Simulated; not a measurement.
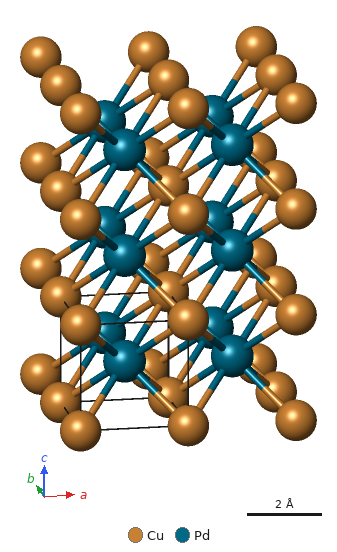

This is crystalline CuPd (set up in Pm-3m). The picture is a ball-and-stick view of the cell of the calculation, repeated 2 × 2 × 3 with one cell outlined, seen slightly off an axis.

Method: DFT r2SCAN, scalar-relativistic, plane waves, PAW. (plane-wave cutoff 500 eV; k-point mesh 14 × 14 × 14; occupations gaussian; smearing width 0.1 eV; no spin polarisation)

The variant: The crystal is put under a hydrostatic pressure of 10 GPa. Cell and atoms are relaxed at that pressure.

> Predict the response.

Energy change: +19.3 meV per atom. Pressure: 0.0 GPa before, 10.0 GPa after. The drawn cell changes as follows: a = b = c 2.980 → 2.930 Å (−1.7 %); the volume changes by −4.9 %. No atom moves by more than 0.005 Å relative to the cell. Some distances before and after: Cu–Pd 2.581 → 2.537 Å. The space group stays Pm-3m (No. 221).

Drawn alike, the variant:

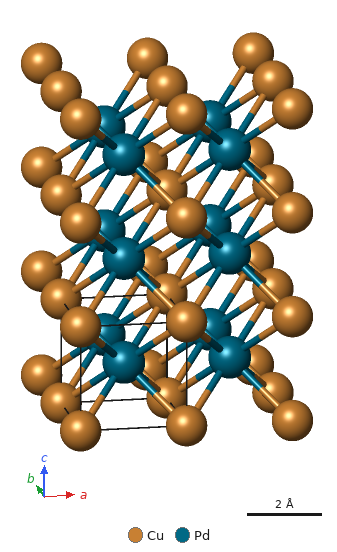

Time and hardware: of two of the runs behind this (inputs of 2 atoms), the shorter needed 31 s of wall time and the longer 54 s, on one thread of Arm Neoverse N1 (where recorded). For example: r2SCAN cell relaxation, 54 s. Some hosts were shared, so the times are rough. The program was a development build.
